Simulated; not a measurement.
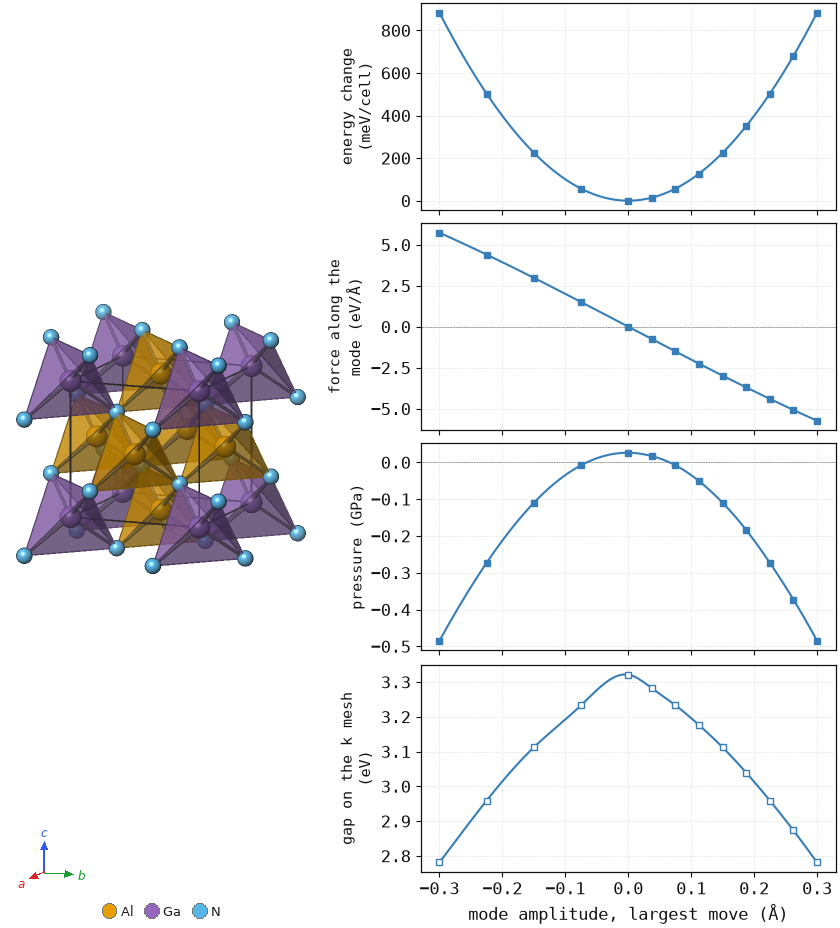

Plotted: energy change, force along the mode, pressure and gap on the k mesh against mode amplitude for Al₃GaN₄, space group P-43m (No. 215). The cell is drawn beside the plot.

The given structure:
```yaml
crystal:
  lattice:
    - [4.40699, 0.00000, 0.00000]
    - [0.00000, 4.40699, 0.00000]
    - [0.00000, 0.00000, 4.40699]
  atoms:
    - { symbol: Al, position: [0.50000, 0.50000, 0.00000] }
    - { symbol: Al, position: [0.50000, 0.00000, 0.50000] }
    - { symbol: Al, position: [0.00000, 0.50000, 0.50000] }
    - { symbol: Ga, position: [0.00000, 0.00000, 0.00000] }
    - { symbol: N, position: [0.74471, 0.74471, 0.25529] }
    - { symbol: N, position: [0.74471, 0.25529, 0.74471] }
    - { symbol: N, position: [0.25529, 0.74471, 0.74471] }
    - { symbol: N, position: [0.25529, 0.25529, 0.25529] }
```

Displacement pattern for amplitude 1 (x, y, z for each atom, in the order of the cell):
```json
{"atom": "Al1", "x": "0.00", "y": "-0.29", "z": "0.00"}
{"atom": "Al2", "x": "0.00", "y": "-1.00", "z": "0.00"}
{"atom": "Al3", "x": "0.00", "y": "-0.29", "z": "0.00"}
{"atom": "Ga4", "x": "0.00", "y": "0.83", "z": "0.00"}
{"atom": "N5", "x": "0.29", "y": "-0.28", "z": "-0.29"}
{"atom": "N6", "x": "-0.29", "y": "-0.28", "z": "-0.29"}
{"atom": "N7", "x": "-0.29", "y": "-0.28", "z": "0.29"}
{"atom": "N8", "x": "0.29", "y": "-0.28", "z": "0.29"}
```

Computed with an electronic-structure code: a normal mode of the cell frozen into a crystal at growing amplitude, by plane-wave density functional theory with PAW datasets, free energies less that of the undisturbed cell, pressure positive in compression; scalar-relativistic. Level: PBEsol, no spin polarisation.

- wave cutoff: 420 eV
- k mesh: 6×6×6
- occupations: Gaussian
- smearing width: 0.05 eV
- k shift: (0, 0, 0) (mesh steps)
- start: relaxed

The points at mode amplitude −0.225, −0.075, 0.15 and 0.3 follow from computed ones by symmetry.

Is the given structure stable along this path?

Yes: the energy rises on both sides of the starting structure, which is therefore a minimum along this path.

How does the force along the mode vary with mode amplitude?

It falls from 5.7 eV/Å at mode amplitude −0.3000 Å to −5.7 eV/Å at 0.3000 Å, and changes sign near 0.000 Å.

Time and hardware: 9 of the runs behind this (PBEsol single point; inputs of 8 atoms) took 4.4 to 10 s of wall time each (median 7.2 s), on 2 threads of Arm Neoverse V1. Launch command: `dft run input.yaml --threads 2 --pin off --max-ram 5120MiB --backend cpu --events-out ev --progress --plain --runs-dir out`. The hosts were shared, and the program was a development build.
